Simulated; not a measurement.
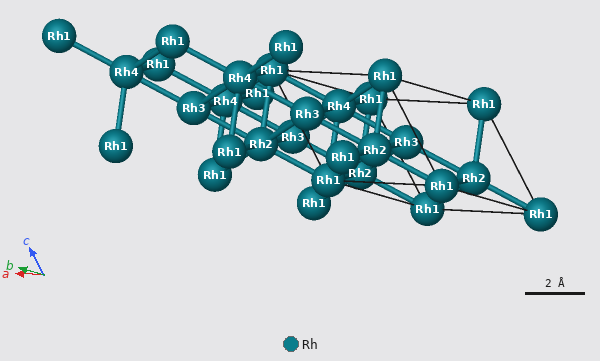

Figure 1. The structure as given in the input (ball-and-stick view of the cell of the calculation, repeated 2 × 2 × 1, seen at an oblique angle; atoms are numbered from 1 in the order of the input).

## Geometry relaxation of Rh

Rh (Im-3m, 4 atoms in the cell), computed with DFT PBEsol, scalar-relativistic, plane waves, PAW, no spin polarisation.

The structure derives from a Materials Project entry. It belongs to a series of runs on one base structure; here: 4 of 4 Pd sites taken by Rh, cell and atoms relaxed. Figures and captions count atoms from 1; the log counts them from 0 in places.

**The input**
```yaml
crystal:
  lattice:
    - [0.0, -3.028604959, 3.028604959]
    - [3.028604959, -3.028604959, 0.0]
    - [3.028604959, 0.0, 3.028604959]
  atoms:
    - { symbol: Rh, position: [0.0, 0.0, 0.0] }
    - { symbol: Rh, position: [0.25, 0.25, 0.25] }
    - { symbol: Rh, position: [0.5, 0.5, 0.5] }
    - { symbol: Rh, position: [0.75, 0.75, 0.75] }
basis:
  ecutwfc: 420
kpoints:
  mp_grid: { grid: [12, 12, 12] }
hamiltonian:
  xc: pbesol
scf:
  occupations: { method: gaussian, width: 0.1 }
output:
  forces: true
  stress: true
  eigenvalues: true
  write_density: true
  write_potential: true
  elf: true
  volumetric_format: npy
relax:
  adjacent_minimum: "off"
  f_tol: 0.015
  max_steps: 60
  cell: { stress_tol: 0.15 }
```

Machine: 1 thread of Arm Neoverse N1, 90 GiB of memory available, shared host.

Command:
```bash
dft run input.yaml --threads 1 --pin off --max-ram 2560MiB --backend cpu --events-out ev --progress --plain --runs-dir out
```

**Output**
```
Engine: dft, aarch64-unknown-linux-gnu
Pseudopotentials: kind: paw
Pseudopotential: Rh, paw, valence charge 17, recommended cutoff 420 eV (normal), Rh.paw
Functional definition: PBEsol
  exchange = pbesol_x
  correlation = pbesol_c
Crystal: 4 atoms, lattice volume = 55.559 Å³
Basis set: ecut = 420 eV, 1067 PW (Γ), exchange–correlation on 60×60×60 points (8 copies of the dense FFT grid, shifted against one another)
Bands: 41, of which v1, the nominal top of the filled ones, is band 34 counted from 1 (33 counted from 0)
Symmetry: 192 space group operations
Space group: Im-3m (ITA 229), of the structure as read, at distance tolerance 3.8e-5 Å
k-points: 72 of 1728
Non-local potential: Rh, projectors of the file, l = 0: 3, l = 1: 2, l = 2: 2, l = 3: 1
PAW form: soft (Blöchl's): semilocal exchange-correlation on the pseudo side does not see the compensation charge
PAW frozen core: Rh, regenerated for the run's functional, and the local potential with it (the file was generated under x = pbe(κ = 0.804, μ = 0.2195149727645171), c = pbe(β = 0.06672455060314922))
PAW one-centre angular grid: Rh, 590 points (default); XC on 64 Gauss nodes
Initial density: superposition of atomic densities (neutral atoms: chi_scale 0, normalization atom), corrected by the library's trained network
Initial wavefunctions: pseudopotential atomic-orbital guess
Functional: x = pbesol(κ = 0.804, μ = 0.12345679012345678), c = pbesol(β = 0.046)
SCF iter   1: F=—  HF=-25353.456966 eV  |F-HF|=—  |Δ(HF+E_count)|=         —  Δρ=9.51e-3  dr2=3.99e-2  ethr=1.77e-3  ⟨swp⟩=5.4  Hψ=9763  notcnv=0
preconditioner: auto → Kerker (q_TF=auto, 2.822 Å⁻¹)  [metal: Δε(μ)=0.006 eV  Ē_g=6.385 eV  σ=0.100 eV  W_gap=0.03  n_scr=14 (ndim 8)  ℏωp=29.9 eV  f_vac=0.000  D(μ)=11.37/eV (n_scr^D=180)]
SCF iter   2: F=—  HF=-25353.450635 eV  |F-HF|=—  |Δ(HF+E_count)|=   6.33e-3  Δρ=4.37e-3  dr2=8.05e-3  ethr=5.87e-5  ⟨swp⟩=2.7  Hψ=4858  notcnv=0
SCF iter   3: F=—  HF=-25353.447914 eV  |F-HF|=—  |Δ(HF+E_count)|=   2.72e-3  Δρ=7.71e-4  dr2=9.67e-5  ethr=1.18e-5  ⟨swp⟩=2.0  Hψ=4155  notcnv=0
SCF iter   4: F=—  HF=-25353.447913 eV  |F-HF|=—  |Δ(HF+E_count)|=   7.83e-7  Δρ=1.15e-4  dr2=3.90e-6  ethr=1.42e-7  ⟨swp⟩=2.3  Hψ=4729  notcnv=0
iter 5 did not close the SCF: its close was put off for the readings that it lacked (scf_convergence_deferred on its scf_iter line)
SCF iter   5: F=-25353.447912 eV  HF=-25353.447912 eV  |F-HF|=1.78e-9  |Δ(HF+E_count)|=   7.37e-7  Δρ=2.04e-5  dr2=6.84e-8  ethr=5.73e-9  ⟨swp⟩=2.3  Hψ=4773  notcnv=0
SCF iter   6: F=-25353.447912 eV  HF=-25353.447912 eV  |F-HF|=4.80e-10  |Δ(HF+E_count)|=   1.23e-8  Δρ=3.62e-6  dr2=4.13e-9  ethr=1.01e-10  ⟨swp⟩=8.0  Hψ=18063  notcnv=0
SCF 1 converged in 6 iterations: F = -25353.447912 eV  dr2 = 4.13e-9
  greatest PAW one-centre occupation: 1.000 electrons in one spin orbital (limit 2), on the Rh atom at site 3 (counted from 0), in its partial waves of l = 0
relax step   1: F+E_penalty+E_count = -25353.44791223 eV  Δ(F+E_penalty+E_count) = +0.000e0 eV  max|allowed force component| = 8.704e-29 eV/Å  Δτ_max = 0.0000 Å  P = +0.008 GPa  Ω = 55.559 Å³  (6 SCF iters, dr2 threshold 1.00e-7 eV, accepted)
Initial density: handed on by an earlier stage of this run
Initial wavefunctions: pseudopotential atomic-orbital guess (no wavefunctions were taken with the density)
iter 1 solved again at ethr=5.43e-8 eV; its pass at ethr=3.10e-3 eV (dr2=3.69e-5 eV) is discarded
SCF iter   1: F=—  HF=-25353.447914 eV  |F-HF|=—  |Δ(HF+E_count)|=         —  Δρ=4.24e-6  dr2=5.92e-9  ethr=5.43e-8  ⟨swp⟩=3.0  Hψ=16892  notcnv=0
eigensolver tolerance schedule: the retry pair's looser diagonalisation over-reported the residual by 6242.15 of it (diagonalisation noise at 0.12 of the residual, at the tolerance the schedule requests for it); recorded, not acted on — ethr = c·dr2/N_el stays at c = 1.0e-1
preconditioner: auto → Kerker (q_TF=auto, 2.822 Å⁻¹)  [metal: Δε(μ)=0.005 eV  Ē_g=6.382 eV  σ=0.100 eV  W_gap=0.03  n_scr=14 (ndim 8)  ℏωp=29.9 eV  f_vac=0.000  D(μ)=11.18/eV (n_scr^D=180)]
SCF iter   2: F=—  HF=-25353.447912 eV  |F-HF|=—  |Δ(HF+E_count)|=   2.22e-6  Δρ=2.19e-6  dr2=1.34e-9  ethr=8.70e-12  ⟨swp⟩=3.2  Hψ=6840  notcnv=0
iter 3 did not close the SCF: its close was put off for the readings that it lacked (scf_convergence_deferred on its scf_iter line)
SCF iter   3: F=-25353.447912 eV  HF=-25353.447912 eV  |F-HF|=3.64e-12  |Δ(HF+E_count)|=  2.73e-10  Δρ=8.60e-7  dr2=2.27e-10  ethr=1.97e-12  ⟨swp⟩=1.0  Hψ=2952  notcnv=0
iter 4 did not close the SCF: its close was put off for the readings that it lacked (scf_convergence_deferred on its scf_iter line)
SCF iter   4: F=-25353.447912 eV  HF=-25353.447912 eV  |F-HF|=0.00e0  |Δ(HF+E_count)|=  7.28e-12  Δρ=1.83e-7  dr2=1.35e-11  ethr=1.00e-12  ⟨swp⟩=1.0  Hψ=2952  notcnv=0
iter 5 did not close the SCF: its close was put off for the readings that it lacked (scf_convergence_deferred on its scf_iter line)
SCF iter   5: F=-25353.447912 eV  HF=-25353.447912 eV  |F-HF|=7.28e-12  |Δ(HF+E_count)|=  1.09e-11  Δρ=7.54e-8  dr2=1.62e-12  ethr=1.00e-12  ⟨swp⟩=1.0  Hψ=2952  notcnv=0
iter 6 did not close the SCF: its close was put off for the readings that it lacked (scf_convergence_deferred on its scf_iter line)
SCF iter   6: F=-25353.447912 eV  HF=-25353.447912 eV  |F-HF|=1.09e-11  |Δ(HF+E_count)|=    0.00e0  Δρ=3.85e-8  dr2=4.71e-13  ethr=1.00e-12  ⟨swp⟩=1.0  Hψ=2952  notcnv=0
SCF iter   7: F=-25353.447912 eV  HF=-25353.447912 eV  |F-HF|=7.28e-12  |Δ(HF+E_count)|=    0.00e0  Δρ=4.04e-9  dr2=3.27e-15  ethr=1.00e-12  ⟨swp⟩=3.0  Hψ=10980  notcnv=0
SCF 2 converged in 7 iterations: F = -25353.447912 eV  dr2 = 3.27e-15
relax step   2: F+E_penalty+E_count = -25353.44791223 eV  Δ(F+E_penalty+E_count) = -7.240e-10 eV  max|allowed force component| = 8.697e-29 eV/Å  Δτ_max = 0.0000 Å  P = +0.008 GPa  Ω = 55.559 Å³  stress off target by 7.53e-3 GPa  SCF on the basis re-selected at this cell (its energy is not comparable with the rows above)  (7 SCF iters)
```

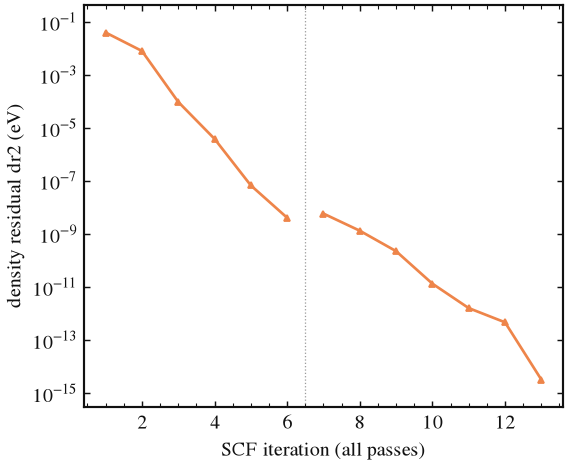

Figure 2. Convergence of the self-consistent field: density residual dr2 against the SCF iteration. The dotted lines part the SCF passes of the relaxation: geometry steps, rejected trials and re-solves on a re-selected basis. The passes take 6 and 7 iterations.

```
basis re-selected at this cell: Δ(F+E_penalty+E_count) = -7.240e-10 eV, ΔP = -0.000 GPa vs the last step (what re-selecting the basis moved, of the pressure what is left beyond the Pulay correction that the steps carried, after the strain that the cell walked since its last selection, with what the two solves' SCF thresholds leave and, on support functions, any second-order correction that the steps lacked; it is no measure of the basis error at this ecutwfc). This SCF's stress stands 7.53e-3 GPa from its target on what of the cell is left free (relax.cell.stress_tol is 1.50e-1 GPa) and its largest allowed force component is 8.70e-29 eV/Å (relax.f_tol is 1.50e-2 eV/Å): within both
SCF converged after 7 iterations
Free energy (F): -25353.447912 eV
Harris-Foulkes:  -25353.447912 eV  (|F-HF|=7.28e-12)
Internal energy: -25353.392015 eV  (E = F + TS)
E sigma→0 (E₀):  -25353.419964 eV
Entropy (-TS):   -0.055897 eV (-13.974 meV/atom)
Fermi energy:    21.780575 eV
--- Per-component energies (eV) ---
  E_band       = -358.167673
  E_kinetic    = 2295.171467
  E_local      = -6316.754862  (includes V_loc(G=0)·N_el)
  E_nonlocal   = 1430.570108
  E_hartree    = 2216.682811
  E_xc         = -881.593881
  E_vxc        = -1110.719538  (∫ρ·V_xc dr)
  E_paw        = -14097.495198  (= ΣΔE_a)
  E_vpaw       = -1089.803756  (= ΣTr[D̂ρ^β])
  E_aug_tail   = 0.003281  (compensation charges beyond the density's cutoff)
  E_ewald      = -10001.080540
  E_core_change = 1.104799  (= ΣΔE_core)
  E_smearing   = -0.055897  (= −TS)
  E_closure    = -0.000000  (closes the sum)
  Σ components = -25353.447912   (vs F -25353.447912, Δ=0.00e0)
--- Forces (eV/Å), atoms counted from 1 ---
  atom   1  Rh    -0.00000000     0.00000000    -0.00000000
  atom   2  Rh    -0.00000000    -0.00000000    -0.00000000
  atom   3  Rh    -0.00000000     0.00000000    -0.00000000
  atom   4  Rh    -0.00000000    -0.00000000    -0.00000000
  max |Σ_I F_I| component: 6.44e-28 eV/Å
--- Stress (GPa, compression-positive) ---
        0.007530      -0.000000      -0.000000
        0.000000       0.007530       0.000000
       -0.000000      -0.000000       0.007530
  P = ⅓ Tr σ = 0.0075 GPa (0.075 kbar)
--- Band table (eV; the first three rows and the last of 72) ---
  k-point 0: bands = ["-56.6671", "-56.5404", "-56.5404", "-56.4602", "-24.6949", "-24.6949", "-24.6949", "-24.5318", "-24.5318", "-24.5318", "-24.5318", "-24.5318", "-24.5318", "-24.1710", "-24.1710", "-24.1710", "13.9809", "15.8674", "15.8674", "17.9916", "17.9916", "17.9916", "17.9916", "17.9916", "17.9916", "18.8347", "18.8347", "18.8347", "21.3333", "21.3333", "21.7642", "21.7642", "21.7642", "21.7642", "22.9032", "22.9032", "22.9032", "31.2035", "31.2035", "31.2035", "31.3078"]
  k-point 1: bands = ["-56.6641", "-56.5410", "-56.5405", "-56.4625", "-24.6961", "-24.6961", "-24.6780", "-24.6227", "-24.5774", "-24.5774", "-24.4827", "-24.4827", "-24.4367", "-24.1924", "-24.1732", "-24.1732", "14.0915", "15.9354", "15.9354", "17.5729", "17.7982", "17.7982", "18.1942", "18.1942", "18.3490", "18.8037", "18.8037", "18.9395", "21.3060", "21.3060", "21.7478", "21.7478", "21.7478", "21.7478", "22.5870", "22.8508", "22.8508", "30.3025", "31.2146", "31.2203", "31.2203"]
  k-point 2: bands = ["-56.6554", "-56.5437", "-56.5402", "-56.4689", "-24.6993", "-24.6993", "-24.6957", "-24.6296", "-24.6177", "-24.6177", "-24.4324", "-24.4324", "-24.3522", "-24.2529", "-24.1798", "-24.1798", "14.4119", "16.1346", "16.1346", "17.2159", "17.6500", "17.6500", "18.3602", "18.3602", "18.5246", "18.7069", "18.7069", "19.2563", "21.2435", "21.2435", "21.7000", "21.7000", "21.7025", "21.7025", "21.7707", "22.7043", "22.7043", "28.6802", "31.0086", "31.0086", "31.1818"]
  k-point 71: bands = ["-56.5523", "-56.5523", "-56.5523", "-56.5523", "-24.7725", "-24.7725", "-24.7725", "-24.7725", "-24.4216", "-24.4216", "-24.4216", "-24.4216", "-24.2527", "-24.2527", "-24.2527", "-24.2527", "16.5317", "16.5317", "16.5317", "16.5317", "18.0539", "18.0539", "18.0539", "18.0539", "19.2124", "19.2124", "19.2124", "19.2124", "20.7215", "20.7215", "20.7215", "20.7215", "22.4239", "22.4239", "22.4239", "22.4239", "23.4627", "23.4627", "23.4627", "23.4627", "34.0018"]
--- Relaxed structure (1 steps of the walk, 1 accepted, 1 SCFs on fresh bases) ---
  F+E_penalty+E_count = -25353.44791223 eV   max|allowed force component| = 8.697e-29 eV/Å   (the final SCF, on the basis selected at the relaxed cell)
  cell:  # Å, volume = 55.5594 Å³
    - [0.0, -3.028604959, 3.028604959]
    - [3.028604959, -3.028604959, 0.0]
    - [3.028604959, 0.0, 3.028604959]
  atoms:
    - { symbol: Rh, position: [0.0, 0.0, 0.0] }
    - { symbol: Rh, position: [0.25, 0.25, 0.25] }
    - { symbol: Rh, position: [0.5, 0.5, 0.5] }
    - { symbol: Rh, position: [0.7500000000000001, 0.7500000000000001, 0.7500000000000001] }
```

**Trajectory as extended XYZ (Å, eV, eV/Å), 2 frames, from step=1 to step=2**
```
4
Lattice="0.0000 -3.0286 3.0286 3.0286 -3.0286 0.0000 3.0286 0.0000 3.0286" Properties=species:S:1:pos:R:3:forces:R:3 step=1 energy=-25353.44791 pressure_GPa=0.01
Rh    0.0000    0.0000    0.0000    0.0000   0.0000   0.0000
Rh    1.5143   -1.5143    1.5143    0.0000   0.0000   0.0000
Rh    3.0286   -3.0286    3.0286    0.0000   0.0000   0.0000
Rh    4.5429   -4.5429    4.5429    0.0000   0.0000   0.0000
4
Lattice="0.0000 -3.0286 3.0286 3.0286 -3.0286 0.0000 3.0286 0.0000 3.0286" Properties=species:S:1:pos:R:3:forces:R:3 step=2 energy=-25353.44791 pressure_GPa=0.01
Rh    0.0000    0.0000    0.0000    0.0000   0.0000   0.0000
Rh    1.5143   -1.5143    1.5143    0.0000   0.0000   0.0000
Rh    3.0286   -3.0286    3.0286    0.0000   0.0000   0.0000
Rh    4.5429   -4.5429    4.5429    0.0000   0.0000   0.0000
```

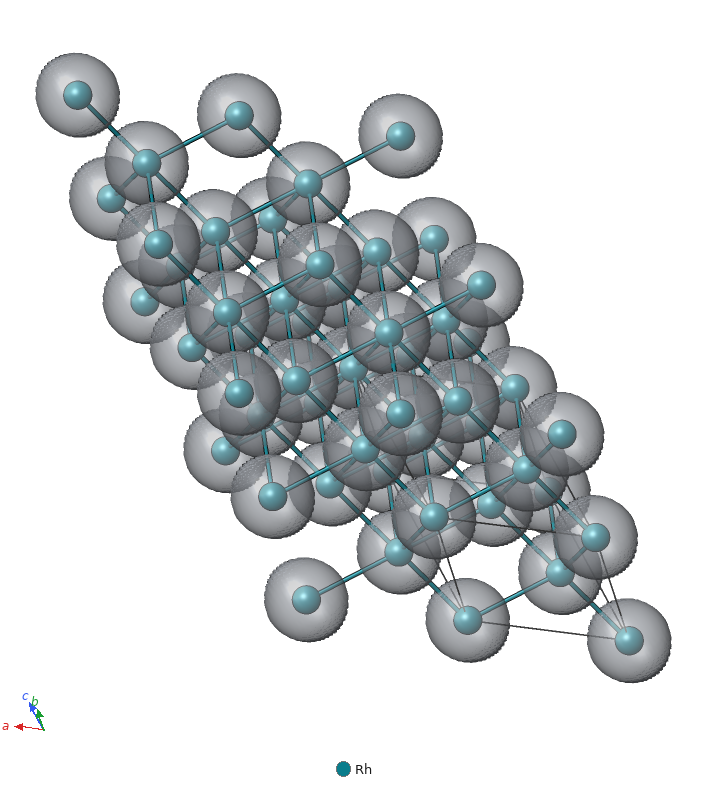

Figure 3. Isosurface of the valence pseudo-density at 0.6 e/Å³ (grey), seen at an oblique angle. Sticks mark near contacts. The outline is the calculation cell. At this value the density breaks into separate islands; it holds about 80 % of the electrons treated as valence (semicore included). It is pinched off along the Rh–Rh (2.62 Å) contacts. On the grid the lowest density along these lines, outside the cores, is 0.4 e/Å³ (Rh–Rh, 2.62 Å). The plotted fields are those of the smooth pseudo-waves, so they aren't physical inside the PAW spheres.

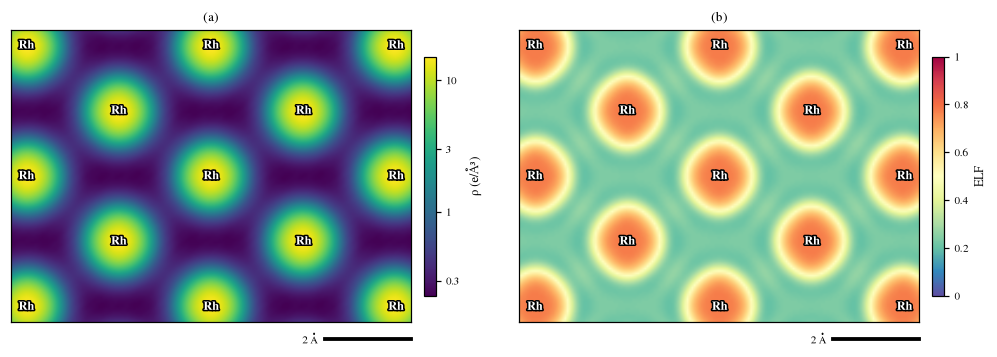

Figure 4. (a) valence charge density (pseudo); (b) ELF on the (11̄0) plane of the calculation cell. Atoms in the plane: Rh. Rh–Rh (2.62 Å): the density is about 0.4 e/Å³ at the midpoint; the ELF is about 0.25 at the midpoint; no localised pair between them. Away from the nuclei the density in this plane falls to 0.23 e/Å³ at its lowest. The strong features right at Rh lie inside the PAW spheres (semicore, d or f shells) and say nothing about bonding.

**Summary**

```json
{"quantity": "outcome", "value": "converged"}
{"quantity": "space group (tolerance 0.01 Å)", "value": "Im-3m (229)"}
{"quantity": "electrons treated", "value": "68"}
{"quantity": "free energy", "value": "−25353.4479 eV"}
{"quantity": "Fermi energy", "value": "21.781 eV"}
{"quantity": "gap on the k-point mesh", "value": "none (metallic)"}
{"quantity": "pressure", "value": "0.01 GPa"}
{"quantity": "final volume", "value": "55.56 Å³"}
{"quantity": "largest force (length of the vector) at the end", "value": "under 0.001 eV/Å"}
{"quantity": "final cell", "value": "a = 4.283 Å, b = 4.283 Å, c = 4.283 Å, α = 60.00°, β = 60.00°, γ = 60.00°"}
{"quantity": "wall time", "value": "33 s"}
{"quantity": "peak memory", "value": "0.4 GiB"}
```
